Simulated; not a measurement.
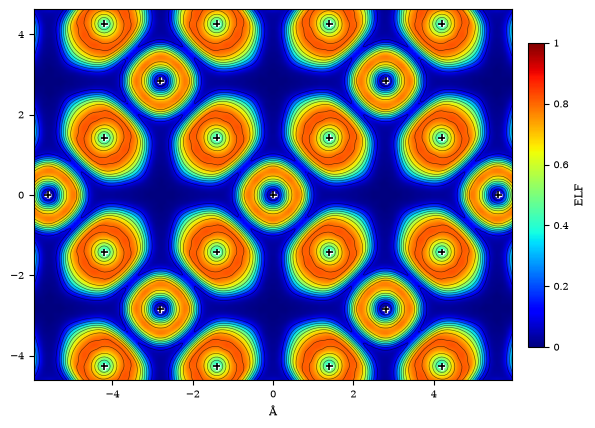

The electron localisation function on a plane through atoms (crosses mark nuclei in the plane).

Computed with Kohn-Sham DFT of a periodic cell, PBE, built-in PAW.

Candidates:
A. MgC$_{2}$, a = 3.95 Å, b = 3.95 Å, c = 4.99 Å, α = 90.00°, β = 90.00°, γ = 90.00°. Space group P4₂/mnm; a structure from a database of computed crystals, not necessarily the ambient phase.
B. In$_{3}$SbTe$_{2}$, a = 4.47 Å, b = 6.25 Å, c = 7.56 Å, α = 114.42°, β = 107.20°, γ = 90.00°. Space group P1; a structure from a database of computed crystals, not necessarily the ambient phase; changed on purpose from its base cell (atoms moved at random by about 0.05 A).
C. ScF$_{3}$, a = 5.61 Å, b = 5.61 Å, c = 7.02 Å, α = 90.00°, β = 90.00°, γ = 120.00°. Space group R-3m; computed pressure about 5 GPa in this cell.

Question: Which system is this?

Answer: Candidate C: ScF$_{3}$ on the (101) plane of the conventional cell, which holds Sc and F. Sc–F (2.00 Å): the ELF peaks at about 0.80 in the valence shell of F, 0.6 Å from its nucleus, and drops to about 0.10 between the two atoms: no localised pair shows between them.

Wall time of the runs: PBE cell relaxation (6 atoms), 4.8 s; PBE relaxation (4 atoms), 16 s; PBE single point (6 atoms), 1.8 min. They ran on 2 threads of Intel Xeon at 2.7 GHz. Each time covers all that its run computed. The hosts were shared, so the times are rough. The program was a development build.
